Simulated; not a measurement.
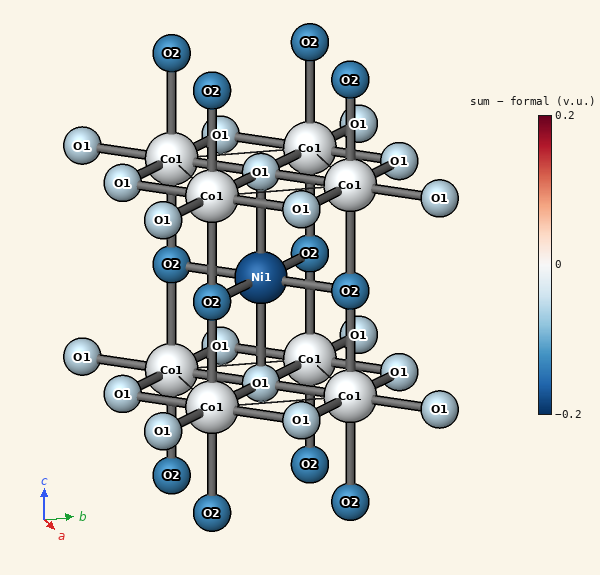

Atoms of CoNiO2 (P4/mmm) coloured by their computed bond-valence sum less the size of their formal valence (view slightly off an axis).

Bond valence s = exp((R0 − d)/b), R0 fitted to published crystal structures with b = 0.37 Å; R0 in Å: Co2+–O 1.696; Ni2+–O 1.665.

Origin of the cell: the geometry relaxed with DFT PBE, scalar-relativistic, plane waves, PAW.

```yaml
crystal:
  lattice:
    - [2.92345, 0.00000, 0.00000]
    - [0.00000, 2.92345, 0.00000]
    - [0.00000, 0.00000, 4.44926]
  atoms:
    - { symbol: Co, position: [0.00000, 0.00000, 0.00000] }
    - { symbol: Ni, position: [0.50000, 0.50000, 0.50000] }
    - { symbol: O, position: [0.50000, 0.50000, 0.00000] }
    - { symbol: O, position: [0.00000, 0.00000, 0.50000] }
```

Site labels: Co1 at 0.000, 0.000, 0.000; Ni1 at 0.500, 0.500, 0.500; O1 at 0.500, 0.500, 0.000; O2 at 0.000, 0.000, 0.500.

Which site departs most from its formal valence?

Ni1, whose sum is 1.83 against 2: it is underbonded, its bonds being long for the ion.

Give the sums of all sites.

```json
{"site": "Co1", "x, y, z": "0.000, 0.000, 0.000", "formal valence": "+2", "bond-valence sum": "1.99", "difference": "-0.01"}
{"site": "Ni1", "x, y, z": "0.500, 0.500, 0.500", "formal valence": "+2", "bond-valence sum": "1.83", "difference": "-0.17"}
{"site": "O1", "x, y, z": "0.500, 0.500, 0.000", "formal valence": "−2", "bond-valence sum": "1.95", "difference": "-0.05"}
{"site": "O2", "x, y, z": "0.000, 0.000, 0.500", "formal valence": "−2", "bond-valence sum": "1.87", "difference": "-0.13"}
```

Is the structure strained by this measure?

The global instability index (root mean square of the differences over all atoms) is 0.11 v.u.: moderate strain, common in real structures. Cells relaxed with PBE tend to have slightly long bonds, which would lower such sums; a cell held at other lengths needn't follow.

The PBE cell relaxation behind this (8 atoms in its input) took 9.6 min of wall time on one thread of Intel Xeon 6975P-C (Granite Rapids), with a peak memory of 1 GiB. Launch command: `dft run input.yaml --threads 1 --pin off --max-ram 2560MiB --backend cpu --events-out ev --progress --plain --runs-dir out`. The host was shared, and the program was a development build.
